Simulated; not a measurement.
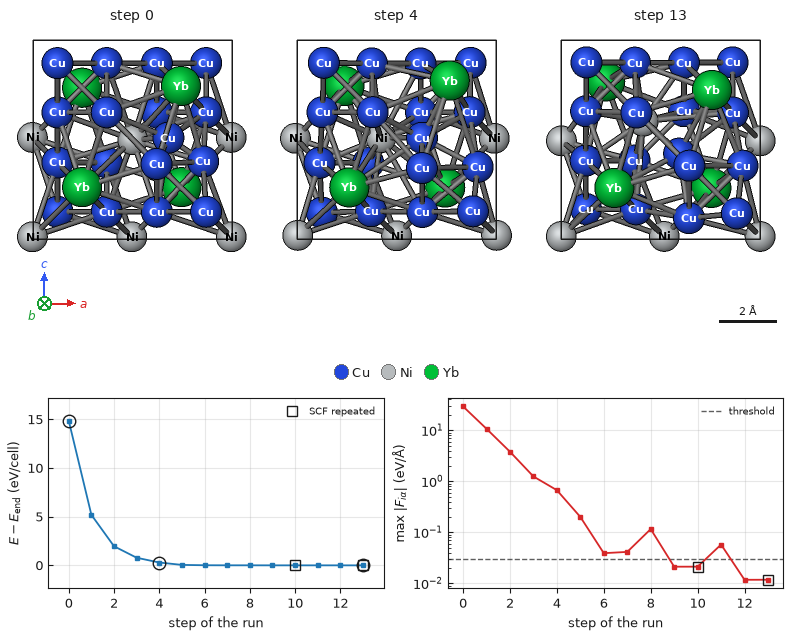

Frames of a relaxation of a defect cell of composition Yb$_{4}$Cu$_{17}$Ni$_{4}$, marked on the history of the run. The picture is a ball-and-stick view of the cell of the calculation (origin shifted), seen along the b axis.

Atoms near the defect were shaken at random by about 0.05 Å in each direction, so part of the fall in energy undoes that.

All numbers below come from DFT PBE, scalar-relativistic, plane waves, PAW. Set-up: plane-wave cutoff 420 eV; k-point mesh 3 × 3 × 3; occupations gaussian; smearing width 0.05 eV; no spin polarisation; atoms relaxed in a fixed cell; force threshold 0.03 eV/Å; at most 40 steps.

Question: Describe the path.

Answer: The largest move is that of a Ni atom, 1.03 Å roughly along [−1 1 1]. By element the largest moves are Ni 1.03 Å, Cu 0.99 Å, Yb 0.33 Å. The lattice vectors keep their values. Among the contacts that change: Cu–Ni 2.763 → 4.159 Å, Cu–Ni 2.839 → 4.103 Å, Cu–Ni 2.998 → 4.158 Å, Cu–Yb 1.948 → 2.775 Å. New near contacts form, among them: Cu–Yb (3.47 → 2.82 Å), Cu–Yb (3.54 → 2.82 Å). The energy falls by 14.848 eV per cell of the calculation in 11 accepted moves (13 points after the start). Largest force component: 29 eV/Å at the start, 0.012 eV/Å at the end. 2 steps only repeated the SCF at the same geometry. The forces were under the threshold at step 9 (counted from 0), but the run went on from there. Cost: 16 min on 8 threads of Arm Neoverse V2, with other jobs on the host, peak memory 4.4 GiB. From step 0 to 4: a Ni atom moves most (0.76 Å), energy −14.556 eV per cell of the calculation. From step 4 to 13: a Cu atom moves most (0.67 Å), energy −0.292 eV per cell of the calculation.

| step | E − E(0), meV/atom | largest force component, eV/Å | note |
| --- | --- | --- | --- |
| 0 | 0.00 | 29.2678 |  |
| 1 | -386.41 | 10.6703 |  |
| 2 | -515.46 | 3.7895 |  |
| 3 | -562.65 | 1.2407 |  |
| 4 | -582.25 | 0.6677 |  |
| 5 | -592.09 | 0.1996 |  |
| 6 | -593.47 | 0.0389 |  |
| 7 | -593.76 | 0.0412 |  |
| 8 | -593.77 | 0.1153 |  |
| 9 | -593.89 | 0.0211 |  |
| 10 | -593.89 | 0.0211 | same geometry, SCF repeated |
| 11 | -593.90 | 0.0574 |  |
| 12 | -593.92 | 0.0117 |  |
| 13 | -593.92 | 0.0117 | same geometry, SCF repeated |

Limits of the set-up: the periodic images lie only 7.0 Å apart, so the values are limited by the cell's size; an element that often carries a moment was run without spin polarisation; 4f states are treated without a Hubbard U.
